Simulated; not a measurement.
CsHgCl$_{3}$: several calculations on one system

### Relaxation

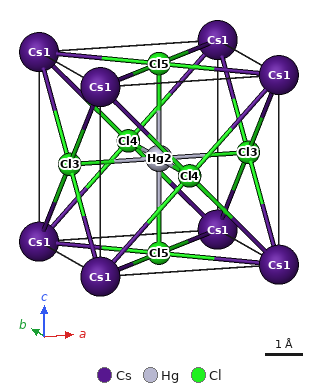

Solid CsHgCl₃ (set up in P4/mmm), before the relaxation. The picture is a ball-and-stick view of the cell of the calculation, seen slightly off an axis.

Case: biaxial strain in the a-b plane of -1.5 %; c and atoms relaxed.

These are results of DFT PBEsol, scalar-relativistic, plane waves, PAW, not measurements.

Input
```yaml
crystal:
  lattice:
    - [5.1903460374, 0.0, 0.0]
    - [0.0, 5.1903460374, 0.0]
    - [0.0, 0.0, 5.3168113216]
  atoms:
    - { symbol: Cs, position: [0.0, 0.0, 0.0] }
    - { symbol: Hg, position: [0.5, 0.5, 0.5] }
    - { symbol: Cl, position: [0.0, 0.5, 0.5] }
    - { symbol: Cl, position: [0.5, 0.0, 0.5] }
    - { symbol: Cl, position: [0.5, 0.5, 0.0] }
basis:
  ecutwfc: 420
kpoints:
  mp_grid: { grid: [8, 8, 8] }
hamiltonian:
  xc: pbesol
scf:
  occupations: { method: gaussian, width: 0.1 }
output:
  forces: true
  stress: true
  eigenvalues: true
relax:
  adjacent_minimum: "off"
  f_tol: 0.008
  max_steps: 40
  cell: { stress_tol: 0.015, fix: [a, b, gamma] }
```

Launched with:
```bash
dft run input.yaml --threads 1 --pin off --max-ram 2560MiB --backend cpu --events-out ev --progress --plain --runs-dir out
```

> Predict the outcome.

The atoms keep their places relative to the cell (all moves are under 0.005 Å). The volume changes by +0.4 %, with a = b unchanged at 5.190 Å, c 5.317 → 5.340 Å (+0.4 %). Among the contacts that change: Hg2–Cl5 2.658 → 2.670 Å, Cs1–Cl3 3.715 → 3.724 Å. The space group stays P4/mmm (No. 123). Over 2 accepted moves (3 points after the start) the energy falls by 0.5 meV per cell of the calculation. All forces vanish by symmetry, so only the cell relaxes. The pressure goes from 0.78 to 0.62 GPa. At 1 point the geometry stayed and the basis and grid were re-selected for the new cell (energy shift of less than 0.05 meV per cell of the calculation at most each time). The run took 72 s on 1 thread of Arm Neoverse V1 (shared host), peak memory 0.55 GiB.

### Relaxation

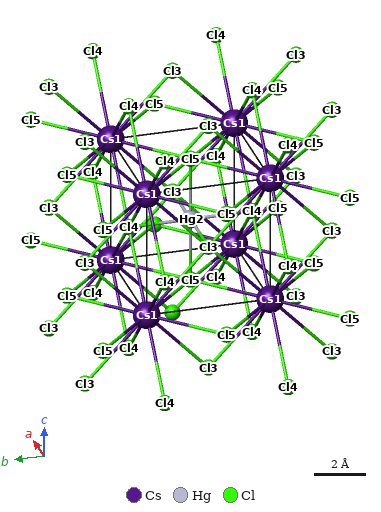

Starting structure of a crystal of CsHgCl₃ (set up in P4/mmm). A ball-and-stick model of the cell of the calculation, seen from a free direction.

Case: biaxial strain in the a-b plane of -3.0 %; c and atoms relaxed.

These are results of DFT PBEsol, scalar-relativistic, plane waves, PAW, not measurements.

The input:
```yaml
crystal:
  lattice:
    - [5.1113052348, 0.0, 0.0]
    - [0.0, 5.1113052348, 0.0]
    - [0.0, 0.0, 5.3642358031]
  atoms:
    - { symbol: Cs, position: [0.0, 0.0, 0.0] }
    - { symbol: Hg, position: [0.5, 0.5, 0.5] }
    - { symbol: Cl, position: [0.0, 0.5, 0.5] }
    - { symbol: Cl, position: [0.5, 0.0, 0.5] }
    - { symbol: Cl, position: [0.5, 0.5, 0.0] }
basis:
  ecutwfc: 420
kpoints:
  mp_grid: { grid: [8, 8, 8] }
hamiltonian:
  xc: pbesol
scf:
  occupations: { method: gaussian, width: 0.1 }
output:
  forces: true
  stress: true
  eigenvalues: true
relax:
  adjacent_minimum: "off"
  f_tol: 0.008
  max_steps: 40
  cell: { stress_tol: 0.015, fix: [a, b, gamma] }
```

Launched with:
```bash
dft run input.yaml --threads 1 --pin off --max-ram 2560MiB --backend cpu --events-out ev --progress --plain --runs-dir out
```

Question: Where does the relaxation end?

Answer: No atom moves by more than 0.005 Å relative to the cell. The volume changes by +0.9 %, with a = b unchanged at 5.111 Å, c 5.364 → 5.415 Å (+0.9 %). Some distances before and after: Hg2–Cl5 2.682 → 2.707 Å, Cs1–Cl3 3.705 → 3.723 Å. The space group stays P4/mmm (No. 123). After 2 accepted moves (3 points after the start) the energy has fallen by 0.4 meV per atom. All forces vanish by symmetry, so only the cell relaxes. The pressure goes from 1.76 to 1.42 GPa. At 1 point the geometry stayed and the basis and grid were re-selected for the new cell (energy shift of less than 0.05 meV per atom at most each time). Cost: 73 s on 1 thread of Arm Neoverse V1, with other jobs on the host, peak memory 0.55 GiB.

History of the run:

```
step  E − E(0), meV/atom  pressure, GPa  volume, Å³/atom                      note
   0                0.00           1.76           28.029                          
   1               -0.31           1.59           28.159                          
   2               -0.42           1.42           28.292                          
   3               -0.44           1.42           28.292  same geometry, new basis
```

The end point in the same view:

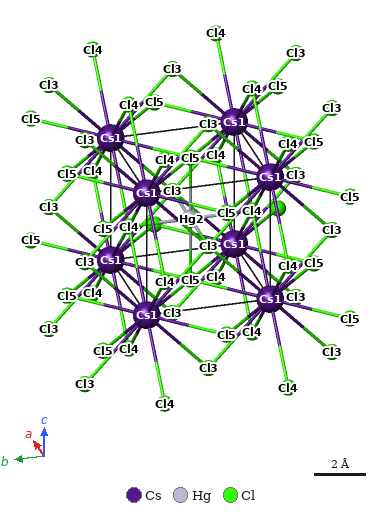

### Series

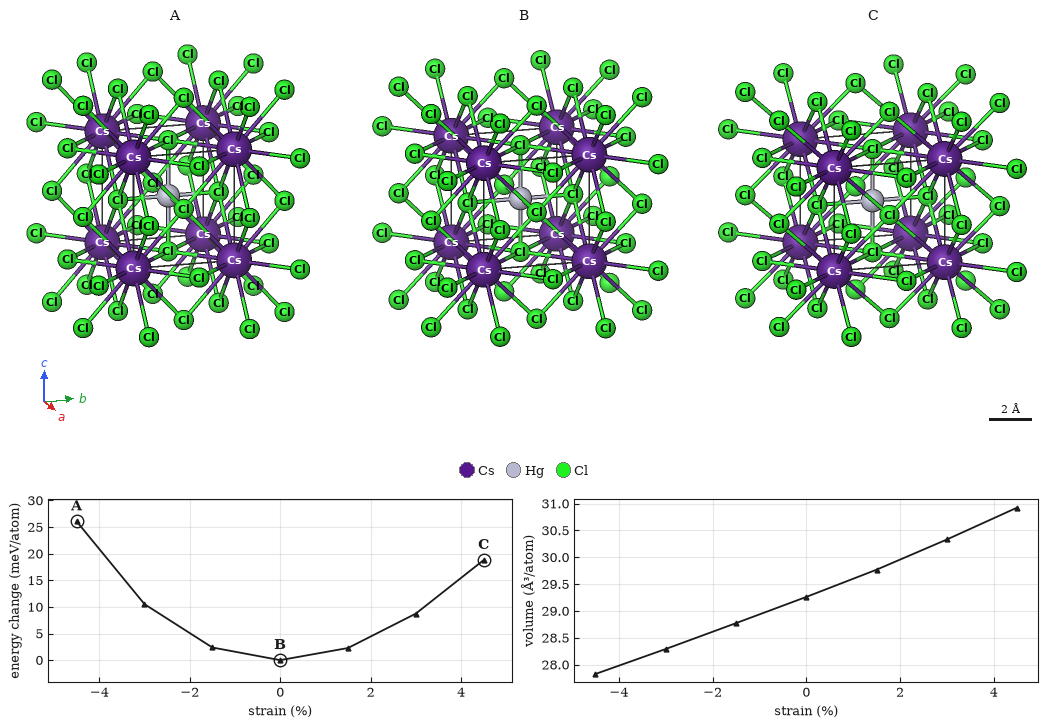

Members of a series of calculations on a crystal of CsHgCl3 (set up in Pm-3m), marked on the first curve. The picture is a ball-and-stick view of the cell of the calculation, seen slightly off an axis.

The calculation used DFT PBEsol, scalar-relativistic, plane waves, PAW. Set-up: plane-wave cutoff 420 eV; k-point mesh 8 × 8 × 8; occupations gaussian; smearing width 0.1 eV; no spin polarisation.

Q: Describe the series.

A: Biaxial strain in the a–b plane, c and atoms relaxed. A (strain −4.5 %): energy change 26.1 meV/atom, volume 27.83 Å³ per atom. B (strain 0.0 %): energy change 0.0 meV/atom, volume 29.26 Å³ per atom. C (strain 4.5 %): energy change 18.8 meV/atom, volume 30.93 Å³ per atom. The rest compares A with C. Cell: a = b 5.032 → 5.507 Å (+9.4 %), c 5.494 → 5.100 Å (−7.2 %). Volume +11.1 %. Among the bonded contacts that change: Cl–Cs 3.558 → 3.894 Å, Cl–Hg 2.516 → 2.753 Å, Cl–Hg 2.747 → 2.550 Å.
